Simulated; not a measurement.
The structure in question:

```
CELL_PARAMETERS angstrom
3.67734 0.00000 0.00000
0.00000 3.67734 0.00000
0.00000 0.00000 3.67734
ATOMIC_POSITIONS crystal
Ni 0.00000 0.00000 0.00000
H 0.50000 0.00000 0.00000
Ni 0.00000 0.50000 0.50000
H 0.50000 0.50000 0.50000
Ni 0.50000 0.00000 0.50000
H 0.00000 0.00000 0.50000
Ni 0.50000 0.50000 0.00000
H 0.00000 0.50000 0.00000
```

Before looking at a picture, describe the arrangement of atoms.

Answer. The solid is NiH. The lattice is face-centred cubic and the space group Fm-3m (No. 225). In terms of structure types, this is rock salt (NaCl type). Atoms per cell: 8 (4 Ni, 4 H). Each Ni has six H in an octahedral arrangement at 1.84 Å. H is linked to six Ni in an octahedral arrangement at 1.84 Å. Some metal-metal contacts may not be counted. The bonds build a three-dimensional framework.

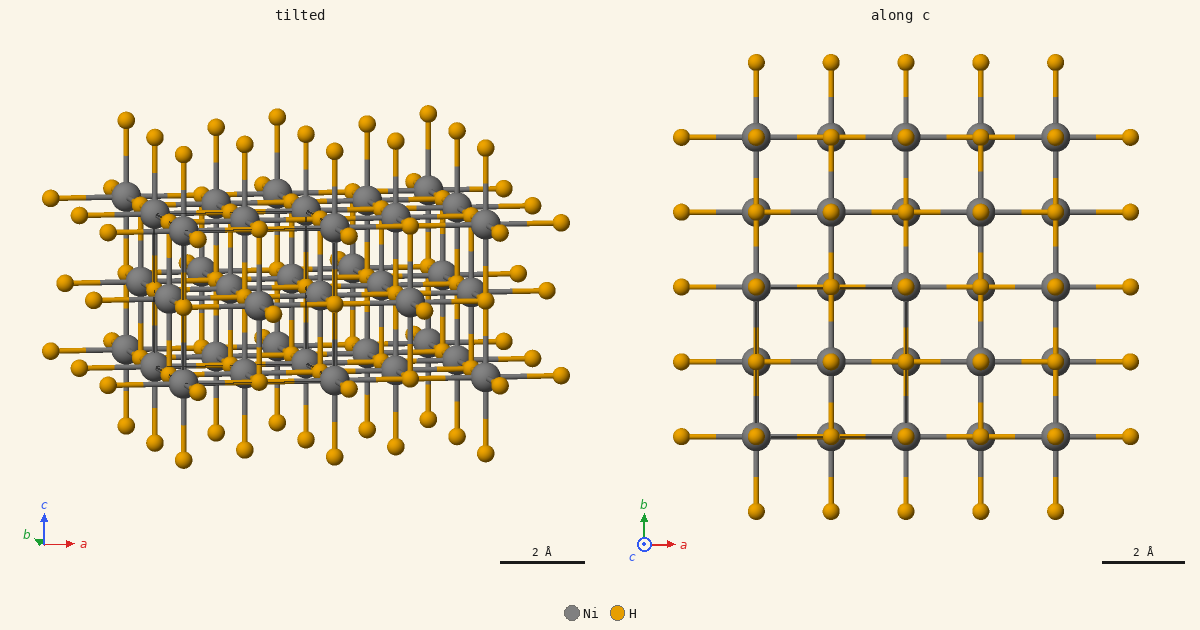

Shown here is a ball-and-stick view of the crystal, taken slightly off an axis and along the c axis. One conventional unit cell is drawn solid; the view covers 2×2×1 cells. Some neighbours outside the box are added. Colours: nickel grey, hydrogen orange.

The initial geometry was a structure listed in the Materials Project. Earlier steps of the study may have refined or changed the cell and positions. It was the input of a calculation with the program.

The run behind this (2 atoms in its input) took 3.1 s of wall time on one thread (processor not recorded). The program was a development build.
